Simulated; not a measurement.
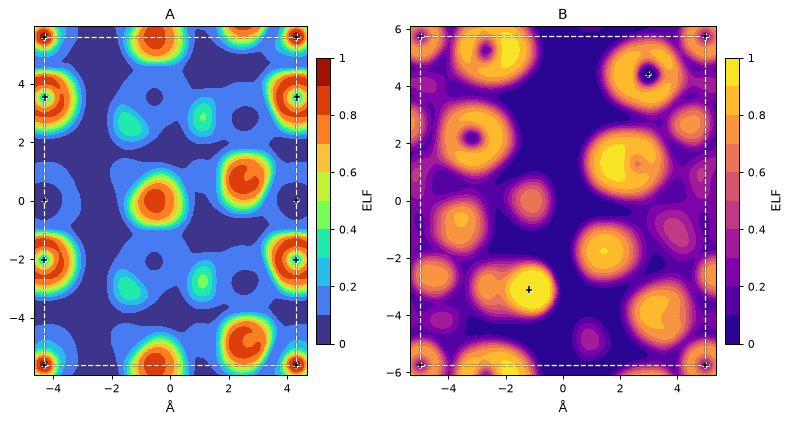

The electron localisation function of 2 systems, each on a plane through atoms (crosses mark nuclei in the plane).

Level of theory: DFT PBE, scalar-relativistic, plane waves, PAW.

System 1: Mo$_{13}$HS$_{26}$ (cell charge +1, with a compensating background) (cell with a defect), the (101) plane of the calculation cell. Computed without spin polarisation.

```xyz
40
Lattice="-6.3704 -1.8390 7.4383 4.7778 -4.5974 7.4383 1.5926 6.4364 7.4383" Properties=species:S:1:pos:R:3 pbc="T T T"
Mo   -3.1716   -1.8005    7.4593
Mo   -1.5869   -6.3927   14.9011
Mo    0.0088   -1.7919    7.4554
Mo    0.0090   -3.6840   14.9125
Mo   -1.5898    0.9670    7.4594
Mo   -1.6299   -0.8454   14.9095
Mo   -3.1776    1.8907   14.9003
Mo    3.1976   -1.7868    7.4595
Mo    1.5917    0.9668    7.4590
Mo    1.6479   -0.8453   14.9094
Mo    0.0137    3.7235    7.4620
Mo    0.0117    1.8806   14.8963
Mo    3.1995    1.8944   14.8967
S     3.1655    0.0484    9.0301
S     0.0004    0.0446    9.0206
S     0.0091   -1.7889   16.3608
S     1.6016    2.8064    9.0242
S    -1.5921    0.9894   16.4688
S     0.0095    5.5633    9.0240
S     1.6033   -2.7034    9.0203
S    -1.5597    2.8024    9.0309
S     1.6168    0.9912   16.4673
S    -4.7695   -2.7123    9.0247
S    -1.5772   -2.7181    9.0202
S     4.7709   -2.7307    9.0324
S    -3.1620    0.0213    9.0310
S    -3.1859   -1.7856   13.3322
S     0.0010    0.0485    5.8941
S     0.0089   -1.7928   13.3882
S     1.6016    2.8077    5.8956
S    -1.5904    0.9707   13.3325
S     4.7898    0.9649   13.3343
S     1.6068   -2.7048    5.8939
S     3.2010   -1.7889   13.3331
S     1.6122    0.9716   13.3312
S    -3.1787    3.7239   13.3346
S     0.0115    3.7181   13.3319
S    -1.5834   -4.5575   13.3343
S    -3.1777    0.0362    5.8949
H     0.0091   -1.7754   17.7286
```

System 2: Zn$_{15}$CuO$_{16}$ (cell with a defect), the (110) plane of the calculation cell. Spin-polarised.

```
Cu Zn O
1.0
     5.60847    5.60847    0.00000
     5.60847   -5.60847    0.00000
    -5.60847    0.00000   -6.55824
Cu Zn O
1 15 16
Direct
  0.30658 0.12500 0.25000
  0.05911 0.87711 0.75422
  0.80916 0.62500 0.25000
  0.55489 0.37289 0.74578
  0.94067 0.12500 0.25000
  0.69312 0.87468 0.74936
  0.44444 0.62500 0.25000
  0.19376 0.37532 0.75064
  0.75067 0.43207 0.49933
  0.50134 0.18273 0.00067
  0.24927 0.93155 0.49920
  0.00007 0.68235 0.00080
  0.75067 0.06727 0.49933
  0.50134 0.81793 0.00067
  0.24927 0.56765 0.49920
  0.00007 0.31845 0.00080
  0.62713 0.44432 0.25000
  0.37552 0.19337 0.74967
  0.11819 0.94267 0.25000
  0.87585 0.69369 0.75033
  0.62713 0.80568 0.25000
  0.37552 0.55631 0.74967
  0.11819 0.30733 0.25000
  0.87585 0.05663 0.75033
  0.93185 0.25093 0.50185
  0.68000 0.99907 0.99815
  0.43114 0.74964 0.49929
  0.18185 0.50036 0.00071
  0.56830 0.24771 0.49542
  0.32287 0.00229 0.00458
  0.06976 0.75168 0.50336
  0.81641 0.49832 0.99664
```

**Match each panel to its system.**

Panel A is system 2, Zn$_{15}$CuO$_{16}$: the plane holds Cu, Zn and O. Zn–O (2.03 Å): the ELF peaks at about 0.85 in the valence shell of O, 0.6 Å from its nucleus, and is about 0.20 at the midpoint (no localised pair shows between them). Panel B is system 1, Mo$_{13}$HS$_{26}$: the plane holds Mo, S and H. Mo–S (2.41 Å): the ELF peaks at about 0.85 in the valence shell of S, 0.8 Å from its nucleus, and is about 0.45 at the midpoint.

Of two timed runs behind this (PBE relaxation; inputs of 32 to 40 atoms), the shorter took 39 s of wall time and the longer 90 s, on 4 threads of AMD EPYC 9R45 (Zen 5) or Intel Xeon Platinum 8259CL (Skylake/Cascade Lake). Launch command: `dft run input.yaml --threads 4 --pin off --max-ram 10240MiB --backend cpu --events-out ev --progress --plain --runs-dir out`. The hosts were shared with other jobs. The program was a development build.
